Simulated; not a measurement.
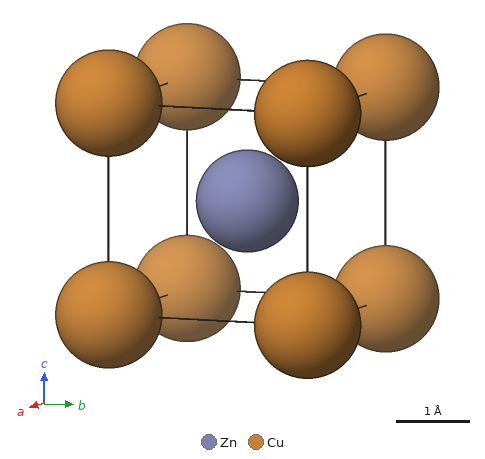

Crystal structure, spheres-only style, seen slightly off an axis. Atoms at the boundary of the conventional unit cell (the box) are drawn once for each face, edge or corner they touch.

ZnCu, caesium chloride (CsCl, B2) type, space group Pm-3m (No. 221), a = 2.963 Å, b = 2.963 Å, c = 2.963 Å, α = 90.00°, β = 90.00°, γ = 90.00°. It goes back to a structure as deposited in the Crystallography Open Database. Earlier steps of the study may have refined or changed the cell and positions. A calculation with the program used it as input.

This one geometry was computed with an electronic-structure code (DFT, plane waves, PAW) at three levels of theory: r2SCAN, LDA and PBE.

### Which level gives the highest pressure at this volume, and what does that say about its equilibrium volume?

Highest: PBE (0.0 GPa), which points to the largest equilibrium volume. Lowest, with the smallest volume: LDA (-11.7 GPa). Levels within 0.5 GPa of each other can't be told apart.

### How does the band gap change with the level of theory?

All levels give a metal.

### Collect the results in a table.

| level | cutoff (eV) | k-mesh of the run's cell | gap (eV) | pressure (GPa) |
| --- | --- | --- | --- | --- |
| r2SCAN | 500 | 14×14×14 | metal | -5.5 |
| LDA | 420 | 14×14×14 | metal | -11.7 |
| PBE | 420 | 14×14×14 | metal | 0.0 |

Gaps are taken on the k-mesh, the band path or extra points of each run.

Wall times with 2 atoms in the input: LDA single point, 21 s; PBE single point, 22 s; r2SCAN single point, 32 s. They ran on one thread of Arm Neoverse V2. Launch command: `dft run input.yaml --threads 1 --pin off --max-ram 2560MiB --backend cpu --events-out ev --progress --plain --runs-dir out`. This isn't a like-for-like benchmark. The hosts were shared, and the program was a development build.
